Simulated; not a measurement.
System: B on a slab of content CoPdO₂.

Structure:
```
CELL_PARAMETERS angstrom
2.81490 0.00000 0.00000
-1.40750 2.43780 0.00000
0.00000 0.00000 26.76450
ATOMIC_POSITIONS crystal
O 0.00000 0.00000 0.31759
Co 0.33333 0.66667 0.35320
O 0.66667 0.33333 0.38882
Pd 0.66667 0.33333 0.46294
O 0.66667 0.33333 0.53735
Co 0.00000 0.00000 0.57324
O 0.33333 0.66667 0.60885
Pd 0.33333 0.66667 0.68507
```

Input of one of the runs behind the figure:
```
crystal:
  lattice:
    - [2.8149341057, 0.0, 0.0]
    - [-1.4074670529, 2.4378044455, 0.0]
    - [0.0, 0.0, 28.7644771255]
  atoms:
    - { symbol: O, position: [0.0, 0.0, 0.2955033726] }
    - { symbol: Co, position: [0.3333333333, 0.6666666667, 0.3286426522] }
    - { symbol: O, position: [0.6666666667, 0.3333333333, 0.361781932] }
    - { symbol: Pd, position: [0.6666666667, 0.3333333333, 0.4307505756] }
    - { symbol: O, position: [0.6666666667, 0.3333333333, 0.4999863911] }
    - { symbol: Co, position: [0.0, 0.0, 0.5333820284] }
    - { symbol: O, position: [0.3333333333, 0.6666666667, 0.5665207218] }
    - { symbol: Pd, position: [0.3333333333, 0.6666666667, 0.6374358324] }
    - { symbol: B, position: [0.3333333333, 0.6666666667, 0.7153096624] }
basis:
  ecutwfc: 420
kpoints:
  mp_grid: { grid: [12, 12, 1] }
hamiltonian:
  xc: pbesol
scf:
  occupations: { method: gaussian, width: 0.1 }
output:
  forces: true
  eigenvalues: true
  write_density: true
  write_potential: true
  elf: true
  volumetric_format: npy
relax:
  adjacent_minimum: "off"
  f_tol: 0.03
  max_steps: 70
  constraints: [{ sites: [0, 1, 2, 3] }]
efield:
  axis: 3
  dipole_correction: true
  ramp_width: 0.04
```

Run as:
```bash
dft run input.yaml --threads 2 --pin off --max-ram 5120MiB --backend cpu --events-out ev --progress --plain --runs-dir out
```

Computed with an electronic-structure code: adsorption at several starting sites on a slab cut from the named crystal, one adsorbate a surface cell, the lower planes held, the adsorption energy counts from the clean slab and the free, spin-polarised adsorbate, negative where bound, plane waves with PAW datasets, Γ-centred k mesh. Level: PBEsol, no spin polarisation.

- crystal formula: CoPdO2
- crystal space group number: 166
- Miller index h: 0
- Miller index k: 0
- Miller index l: 1
- top plane: Pd
- bottom plane: O
- planes: 8
- surface cell: (1, 1)
- slab thickness as cut: 9.76 Å
- vacuum: 17 Å
- surface area: 6.862 Å²
- wave cutoff: 420 eV
- k mesh: 12×12×1
- occupations: Gaussian
- smearing width: 0.1 eV
- boundary: dipole corrected
- adsorbate: B

Sites are named by a rule of distances and placed in fractions of the cell vectors a and b; the slab's top layers relax too; key: 1 = top site at (0.33, 0.67); 2 = hollow site at (0.00, 0.00).

Describe the result: the adsorption energy of each starting site.

Among these starts the lowest is no. 2, at −5.833 eV; no. 1 is 1.065 eV higher.

```csv
starting site,adsorption energy (eV),height over highest slab atom (Å),dipole change (e Å)
no. 1,-4.768,1.859,-0.055
no. 2,-5.833,1.133,0.028
```

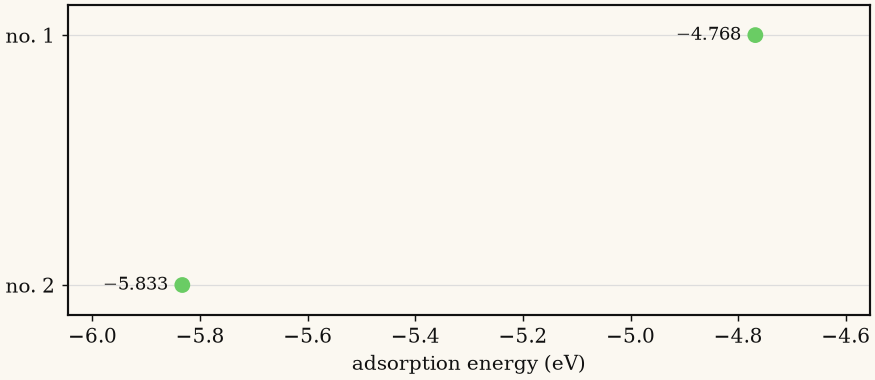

Limits of the calculation: no spin polarisation, a magnetic state may lie lower; xc potential rough in thin density.

Time and hardware: 3 timed runs behind this (PBEsol relaxation; inputs of 8 to 9 atoms) needed 67 to 92 s of wall time each, on 2 threads of Arm Neoverse V2. The hosts were shared, so the times are rough. The program was a development build.
